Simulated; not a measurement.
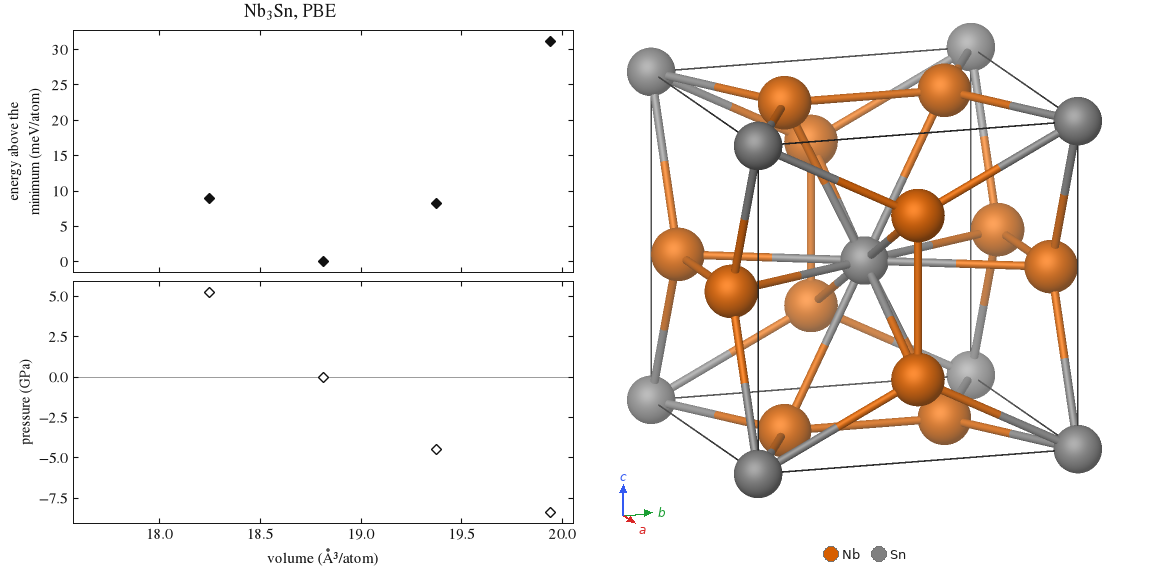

The plot gives the computed energy above the minimum and pressure against volume for Nb₃Sn, space group Pm-3n (No. 223). The conventional cell is drawn beside the plot.

Structure:
```
CELL_PARAMETERS angstrom
5.31914 0.00000 0.00000
0.00000 5.31914 0.00000
0.00000 0.00000 5.31914
ATOMIC_POSITIONS crystal
Nb 0.25000 0.00000 0.50000
Nb 0.50000 0.75000 0.00000
Nb 0.75000 0.00000 0.50000
Nb 0.50000 0.25000 0.00000
Nb 0.00000 0.50000 0.75000
Nb 0.00000 0.50000 0.25000
Sn 0.00000 0.00000 0.00000
Sn 0.50000 0.50000 0.50000
```

How it was computed, with an electronic-structure code: third-order Birch-Murnaghan fit to density functional energies at scaled volumes of the given relaxed cell, shape and atoms relaxed at each volume (as far as symmetry leaves them free); energies count from the fitted minimum; plane waves with PAW datasets, Γ-centred k mesh. Level: PBE, no spin polarisation.

```json
{"setting": "wave cutoff", "value": "420 eV"}
{"setting": "k mesh", "value": "8×8×8"}
{"setting": "occupations", "value": "Gaussian"}
{"setting": "smearing width", "value": "0.1 eV"}
```

The point at volume 17.683 Å³/atom is left out of the plot. What does the calculation give there?

| volume (Å³/atom) | energy above the minimum (meV/atom) | pressure (GPa) |
| --- | --- | --- |
| 17.683 | 38.0 | 11.42 |

Wall time of the runs with 8 atoms in the input, where recorded: PBE single point (4 runs), 2.3 to 3.4 s each on 2 threads of AMD EPYC 9R45 (Zen 5); PBE cell relaxation, 59 s on 2 threads of Arm Neoverse V1. Each time covers all that its run computed. The hosts were shared with other jobs. The program was a development build.
